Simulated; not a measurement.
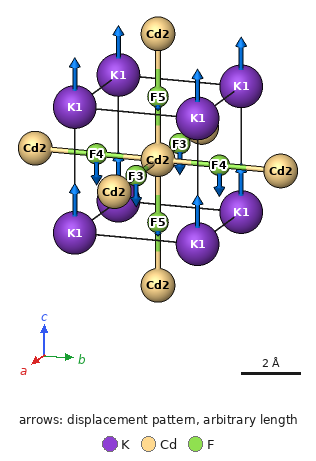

The lowest optical mode of crystalline KCdF3, space group Pm-3m (No. 221), at the zone centre. Displacements are drawn as blue arrows; their common scale and sign are arbitrary. The picture is a ball-and-stick view of the cell of the calculation, seen slightly off an axis. Only the shorter bonds are drawn.

Level of theory: DFT PBE, scalar-relativistic, plane waves, PAW. Settings: plane-wave cutoff 420 eV; k-point mesh 6 × 6 × 6; occupations gaussian; smearing width 0.05 eV; no spin polarisation.

Frequencies are those without the non-analytic (LO–TO) term.

Question: Is the structure stable against all modes at this point?

Answer: No. This is the T₁u mode (triply degenerate; one member of the set is drawn) at 31i cm⁻¹, the lowest optical level, infrared-active by symmetry. All motion is along c; the kinetic energy is shared as K 65 %, F 34 %, Cd 1 %. The frequency is imaginary, so the structure is unstable against this distortion. Freezing in the drawn pattern lowers the space group from Pm-3m to P4mm (No. 99).

Time and hardware: the PBE phonon run behind this took 19 s (wall time) on 2 threads of Arm Neoverse V1, with a peak memory of 0.43 GiB. Command: `dft run input.yaml --threads 2 --pin off --max-ram 5120MiB --backend cpu --events-out ev --progress --plain --runs-dir out`. The host was shared, so the time is rough. The program was a development build.
